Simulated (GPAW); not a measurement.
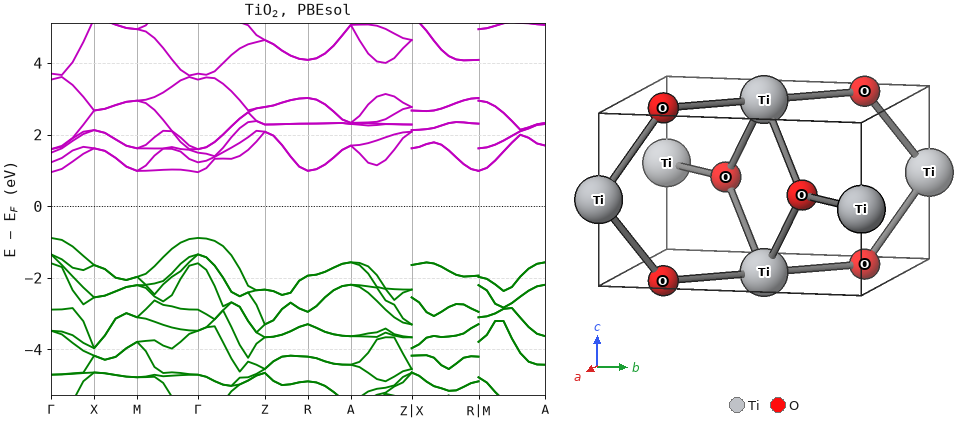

Band structure, beside the structure. Energies are counted from the Fermi level.

System: rutile TiO2, space group P4_2/mnm, 6 atoms in the cell.

Space group P4_2/mnm (No. 136). a = 4.600 Å, b = 4.600 Å, c = 2.959 Å, α = 90.00°, β = 90.00°, γ = 90.00°
```csv
atom,site,symmetry,x,y,z
Ti,2b,m.mm,0.0000,0.0000,0.5000
O,4g,m.2m,0.3043,0.3043,0.5000
```

GPAW; PBEsol, PAW data sets generated in the run's folder for this functional, no spin polarisation, no spin-orbit coupling, 4×4×7 k mesh, 800 eV cutoff.

### Is there a gap? Give its size, its kind and where the band edges lie.

A semiconductor. The gap along this path is 1.84 eV and direct: both edges lie at Γ. At M the lowest conduction band lies only 0.04 eV higher.

### What are the direct gaps at X, Γ and Z?

The direct gaps are 3.26 eV at X, 1.84 eV at Γ and 4.41 eV at Z.

### How much do the top valence band and the lowest conduction band disperse along the path?

The top valence band spans 1.6 eV and the lowest conduction band 1.1 eV.

### How many bands meet at the valence-band top?

The top valence level at Γ is a single band, not degenerate (spin aside).

LDA, GGA and most meta-GGA functionals understate gaps. The cell is a database's computed one.

Cost: the PBEsol band structure behind this (6 atoms in its input) took 4.8 min of wall time on one thread of Intel Xeon at 2.5 GHz (Skylake/Cascade Lake). The host was shared with other jobs.
